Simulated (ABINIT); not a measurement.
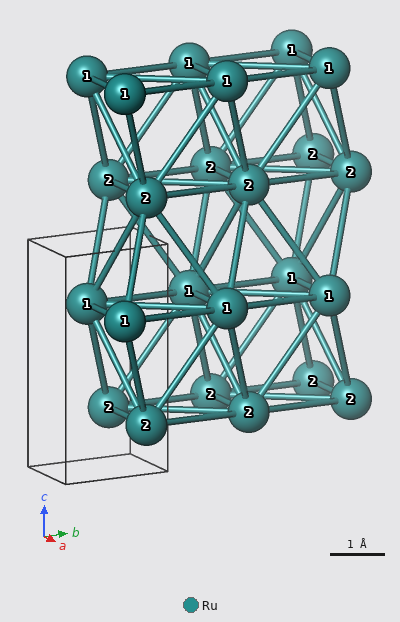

The starting structure (ball-and-stick view of the cell of the calculation, repeated 2 × 3 × 2, seen slightly off an axis; atoms are numbered from 1 in the order of the input). Near neighbours in the crystal (not all of them lie inside the picture): Ru has 12 Ru at 2.65 to 2.71 Å.

## Ru: geometry relaxation (part 1 of 2)

- system: Ru (P6₃/mmc, 2 atoms in the cell)
- method: Kohn-Sham DFT of a periodic cell, PBEsol, JTH PAW PBE v2.0, no spin polarisation (ABINIT 10.8.3)

The structure derives from an entry of the Crystallography Open Database.

What the program printed:
```
.Version 10.8.3 of ABINIT
 Symmetries : space group P6_3/m m c (#194); Bravais hP (primitive hexag.)
================================================================================
 Values of the parameters that define the memory need of the present run
     intxc =       0    ionmov =      22      iscf =      17    lmnmax =      18
     lnmax =       6     mgfft =      32  mpssoang =       3    mqgrid =    3001
     natom =       2  nloc_mem =       2    nspden =       1   nspinor =       1
    nsppol =       1      nsym =      24    n1xccc =       1    ntypat =       1
    occopt =       3   xclevel =       2
       mpw =         663          nfft =       12800          nkpt =          64
 PAW method is used; the additional fine FFT grid is defined by:
   mgfftf=        45    nfftf =     40500
================================================================================
================================================================================

--------------------------------------------------------------------------------
------------- Echo of variables that govern the present computation ------------
--------------------------------------------------------------------------------
 -outvars: echo values of preprocessed input variables --------
            acell      1.8897261259E+00  1.8897261259E+00  1.8897261259E+00 Bohr
              amu      1.01070000E+02
          chkprim           0
      chksymtnons           0
          dilatmx      1.08000000E+00
             ecut      1.50000000E+01 Hartree
           ecutsm      5.00000000E-01 Hartree
           enunit           2
           ionmov          22
                       outvar_i_n : Printing only first  50 k-points.
              ixc     -116133
                       outvar_i_n : Printing only first  50 k-points.
         kptrlatt       11    0    0      0   11    0      0    0    6
          kptrlen      4.85497098E+01
            natom           2
            nband          20
            ngfft          20      20      32
          ngfftdg          30      30      45
             nkpt          64
            nstep         100
             nsym          24
            ntime          60
           ntypat           1
                       prtocc : prtvol=0, do not print more k-points.
           occopt           3
          optcell           2
        pawecutdg      3.00000000E+01 Hartree
         pawxcdev           0
           prtden           0
        prtebands           0
           prteig           0
            prtwf           0
            rprim      2.7058000000E+00  0.0000000000E+00  0.0000000000E+00
                      -1.3529000000E+00  2.3432915376E+00  0.0000000000E+00
                       0.0000000000E+00  0.0000000000E+00  4.2819000000E+00
          spgroup         194
           tolmxf      5.00000000E-04
           tolsym      1.00000000E-06
           tolvrs      1.00000000E-09
           tsmear      1.83747000E-03 Hartree
            typat      1  1
           useylm           1
                       outvars : Printing only first  50 k-points.
           xangst      1.3529000000E+00  7.8109717920E-01  3.2114250000E+00
                      -2.9837281572E-16  1.5621943584E+00  1.0704750000E+00
            xcart      2.5566104757E+00  1.4760597464E+00  6.0687137239E+00
                      -5.6384290513E-16  2.9521194928E+00  2.0229045746E+00
             xred      6.6666666667E-01  3.3333333333E-01  7.5000000000E-01
                       3.3333333333E-01  6.6666666667E-01  2.5000000000E-01
            znucl       44.00000

================================================================================

 chkinp: Checking input parameters for consistency.

================================================================================
== DATASET  1 ==================================================================

--- !DatasetInfo
iteration_state: {dtset: 1, }
dimensions: {natom: 2, nkpt: 64, mband: 20, nsppol: 1, nspinor: 1, nspden: 1, mpw: 663, }
cutoff_energies: {ecut:  15.0, pawecutdg:  30.0, }
electrons: {nelect:   3.20000000E+01, charge:   0.00000000E+00, occopt:   3.00000000E+00, tsmear:   1.83747000E-03, }
meta: {optdriver: 0, ionmov: 22, optcell: 2, iscf: 17, paral_kgb: 0, }
...

 Real(R)+Recip(G) space primitive vectors, cartesian coordinates (Bohr,Bohr^-1):
 R(1)=  5.1132210  0.0000000  0.0000000  G(1)=  0.1955714  0.1129132  0.0000000
 R(2)= -2.5566105  4.4281792  0.0000000  G(2)=  0.0000000  0.2258265  0.0000000
 R(3)=  0.0000000  0.0000000  8.0916183  G(3)=  0.0000000  0.0000000  0.1235847
 Unit cell volume ucvol=  1.8321252E+02 bohr^3
 Angles (23,13,12)=  9.00000000E+01  9.00000000E+01  1.20000000E+02 degrees

 Coarse grid specifications (used for wave-functions):

 getcut: wavevector=  0.0000  0.0000  0.0000  ngfft=  20  20  32
         ecut(hartree)=     17.496   => boxcut(ratio)=   2.07731

 Fine grid specifications (used for densities):

 getcut: wavevector=  0.0000  0.0000  0.0000  ngfft=  30  30  45
         ecut(hartree)=     34.992   => boxcut(ratio)=   2.04206

--- Pseudopotential description ------------------------------------------------
- pspini: atom type   1  psp file is ./Ru.GGA_PBE-JTH.xml
 Pseudopotential format is: paw10
 basis_size (lnmax)=  6 (lmn_size= 18), orbitals=   0   0   1   1   2   2
 Spheres core radius: rc_sph= 2.21046734
 Shapefunction is SIN type: shapef(r)=[sin(pi*r/rshp)/(pi*r/rshp)]**2
 Radius for shape functions =  2.00219127
 Compensation charge density is not taken into account in XC energy/potential

   2.05817936E+03                                ecore*ucvol(ha*bohr**3)
--------------------------------------------------------------------------------

================================================================================

=== [ionmov=22] Limited-memory Broyden-Fletcher-Goldfarb-Shanno method
================================================================================

--- Iteration: ( 1/60) Internal Cycle: (1/1)
--------------------------------------------------------------------------------

---SELF-CONSISTENT-FIELD CONVERGENCE--------------------------------------------

--- !BeginCycle
iteration_state: {dtset: 1, itime: 1, icycle: 1, }
solver: {iscf: 17, nstep: 100, nline: 4, wfoptalg: 10, }
tolerances: {tolvrs: 1.00E-09, }
...

     iter   Etot(hartree)      deltaE(h)  residm     nres2
 ETOT  1  -190.00423203015    -1.900E+02 8.031E+00 9.279E+00
 ETOT  2  -191.37458026241    -1.370E+00 1.771E-01 1.593E+00
 ETOT  3  -191.37036039566     4.220E-03 1.618E-01 4.396E-01
 ETOT  4  -191.36924159895     1.119E-03 2.570E-03 7.283E-03
 ETOT  5  -191.36932098920    -7.939E-05 2.770E-03 3.054E-03
 ETOT  6  -191.36931075951     1.023E-05 1.159E-03 1.779E-05
 ETOT  7  -191.36931134684    -5.873E-07 1.196E-03 1.763E-05
 ETOT  8  -191.36931130987     3.697E-08 6.212E-04 3.931E-07
 ETOT  9  -191.36931131143    -1.554E-09 5.414E-04 5.271E-08
 ETOT 10  -191.36931131160    -1.712E-10 2.646E-04 1.208E-08
 ETOT 11  -191.36931131198    -3.813E-10 2.260E-04 1.256E-10

 At SCF step   11       nres2   =  1.26E-10 < tolvrs=  1.00E-09 =>converged.

 Cartesian components of stress tensor (hartree/bohr^3)
  sigma(1 1)=  1.87672707E-04  sigma(3 2)=  0.00000000E+00
  sigma(2 2)=  1.87672704E-04  sigma(3 1)=  0.00000000E+00
  sigma(3 3)=  2.03253797E-04  sigma(2 1)=  0.00000000E+00

--- !ResultsGS
iteration_state: {dtset: 1, itime: 1, icycle: 1, }
comment   : Summary of ground state results
lattice_vectors:
- [  5.1132210,   0.0000000,   0.0000000, ]
- [ -2.5566105,   4.4281792,   0.0000000, ]
- [  0.0000000,   0.0000000,   8.0916183, ]
lattice_lengths: [   5.11322,    5.11322,    8.09162, ]
lattice_angles: [ 90.000,  90.000, 120.000, ] # degrees, (23, 13, 12)
lattice_volume:   1.8321252E+02
convergence: {deltae: -3.813E-10, res2:  1.256E-10, residm:  2.260E-04, diffor: null, }
etotal    :  -1.91369311E+02
entropy   :   0.00000000E+00
fermie    :   5.21832239E-01
cartesian_stress_tensor: # hartree/bohr^3
- [  1.87672707E-04,   0.00000000E+00,   0.00000000E+00, ]
- [  0.00000000E+00,   1.87672704E-04,   0.00000000E+00, ]
- [  0.00000000E+00,   0.00000000E+00,   2.03253797E-04, ]
pressure_GPa:  -5.6743E+00
xred      :
- [  6.6667E-01,   3.3333E-01,   7.5000E-01, Ru]
- [  3.3333E-01,   6.6667E-01,   2.5000E-01, Ru]
cartesian_forces: # hartree/bohr
- [ -0.00000000E+00,  -0.00000000E+00,  -0.00000000E+00, ]
- [ -0.00000000E+00,  -0.00000000E+00,  -0.00000000E+00, ]
force_length_stats: {min:   0.00000000E+00, max:   0.00000000E+00, mean:   0.00000000E+00, }
...

 Integrated electronic density in atomic spheres:
 ------------------------------------------------
 Atom  Sphere_radius  Integrated_density
    1        2.21047         13.69953566
    2        2.21047         13.69953566

---OUTPUT-----------------------------------------------------------------------

 Cartesian coordinates (xcart) [bohr]
  2.55661047574064E+00  1.47605974640711E+00  6.06871372389340E+00
 -5.63842905129797E-16  2.95211949281422E+00  2.02290457463113E+00
 Reduced coordinates (xred)
  6.66666666666666E-01  3.33333333333333E-01  7.50000000000000E-01
  3.33333333333333E-01  6.66666666666666E-01  2.50000000000000E-01
 Cartesian forces (fcart) [Ha/bohr]; max,rms= 0.00000E+00 0.00000E+00 (free atoms)
 -0.00000000000000E+00 -0.00000000000000E+00 -0.00000000000000E+00
 -0.00000000000000E+00 -0.00000000000000E+00 -0.00000000000000E+00
 Gradient of E wrt nuclear positions in reduced coordinates (gred)
  0.00000000000000E+00 -0.00000000000000E+00  0.00000000000000E+00
  0.00000000000000E+00 -0.00000000000000E+00  0.00000000000000E+00
 Scale of Primitive Cell (acell) [bohr]
  1.88972612590778E+00  1.88972612590778E+00  1.88972612590778E+00
 Real space primitive translations (rprimd) [bohr]
  5.11322095148128E+00  0.00000000000000E+00  0.00000000000000E+00
 -2.55661047574064E+00  4.42817923922134E+00  0.00000000000000E+00
  0.00000000000000E+00  0.00000000000000E+00  8.09161829852453E+00
 Unitary Cell Volume (ucvol) [Bohr^3]=  1.83212516134979E+02
 Angles (23,13,12)= [degrees]
  9.00000000000000E+01  9.00000000000000E+01  1.19999999999576E+02
 Lengths [Bohr]
  5.11322095148128E+00  5.11322095154685E+00  8.09161829852453E+00
 Stress tensor in cartesian coordinates (strten) [Ha/bohr^3]
  1.87672706590800E-04  0.00000000000000E+00  0.00000000000000E+00
  0.00000000000000E+00  1.87672704487607E-04  0.00000000000000E+00
  0.00000000000000E+00  0.00000000000000E+00  2.03253796704272E-04
 Total energy (etotal) [Ha]= -1.91369311311981E+02

--- Iteration: ( 2/60) Internal Cycle: (1/1)
--------------------------------------------------------------------------------

---SELF-CONSISTENT-FIELD CONVERGENCE--------------------------------------------

--- !BeginCycle
iteration_state: {dtset: 1, itime: 2, icycle: 1, }
solver: {iscf: 17, nstep: 100, nline: 4, wfoptalg: 10, }
tolerances: {tolvrs: 1.00E-09, }
...

     iter   Etot(hartree)      deltaE(h)  residm     nres2
 ETOT  1  -191.37249918384    -1.914E+02 3.377E+02 1.386E+00
 ETOT  2  -191.37016518222     2.334E-03 1.073E+00 2.036E-01
 ETOT  3  -191.36959399880     5.712E-04 7.850E-02 4.475E-03
 ETOT  4  -191.36961747670    -2.348E-05 2.116E-02 5.318E-04
 ETOT  5  -191.36961695671     5.200E-07 5.546E-03 8.149E-06
 ETOT  6  -191.36961701444    -5.773E-08 1.406E-04 5.123E-06
 ETOT  7  -191.36961699845     1.599E-08 6.977E-05 2.524E-08
 ETOT  8  -191.36961699881    -3.531E-10 4.620E-06 3.076E-09
 ETOT  9  -191.36961699831     4.937E-10 6.756E-07 3.710E-11

 At SCF step    9       nres2   =  3.71E-11 < tolvrs=  1.00E-09 =>converged.

 Cartesian components of stress tensor (hartree/bohr^3)
  sigma(1 1)= -1.36612333E-06  sigma(3 2)=  0.00000000E+00
  sigma(2 2)= -1.36612550E-06  sigma(3 1)=  0.00000000E+00
  sigma(3 3)= -6.08085075E-06  sigma(2 1)=  0.00000000E+00

--- !ResultsGS
iteration_state: {dtset: 1, itime: 2, icycle: 1, }
comment   : Summary of ground state results
lattice_vectors:
- [  5.0844326,   0.0000000,   0.0000000, ]
- [ -2.5422163,   4.4032478,   0.0000000, ]
- [  0.0000000,   0.0000000,   8.0422787, ]
lattice_lengths: [   5.08443,    5.08443,    8.04228, ]
lattice_angles: [ 90.000,  90.000, 120.000, ] # degrees, (23, 13, 12)
lattice_volume:   1.8005067E+02
convergence: {deltae:  4.937E-10, res2:  3.710E-11, residm:  6.756E-07, diffor: null, }
etotal    :  -1.91369617E+02
entropy   :   0.00000000E+00
fermie    :   5.34592289E-01
cartesian_stress_tensor: # hartree/bohr^3
- [ -1.36612333E-06,   0.00000000E+00,   0.00000000E+00, ]
- [  0.00000000E+00,  -1.36612550E-06,   0.00000000E+00, ]
- [  0.00000000E+00,   0.00000000E+00,  -6.08085075E-06, ]
pressure_GPa:   8.6430E-02
xred      :
- [  6.6667E-01,   3.3333E-01,   7.5000E-01, Ru]
- [  3.3333E-01,   6.6667E-01,   2.5000E-01, Ru]
cartesian_forces: # hartree/bohr
- [ -0.00000000E+00,  -0.00000000E+00,  -2.80860015E-22, ]
- [ -0.00000000E+00,  -0.00000000E+00,   2.80860015E-22, ]
force_length_stats: {min:   2.80860015E-22, max:   2.80860015E-22, mean:   2.80860015E-22, }
...

 Integrated electronic density in atomic spheres:
 ------------------------------------------------
 Atom  Sphere_radius  Integrated_density
    1        2.21047         13.73756063
    2        2.21047         13.73756063

---OUTPUT-----------------------------------------------------------------------
```

Launch command: `abinit run.abi > log 2>&1`.
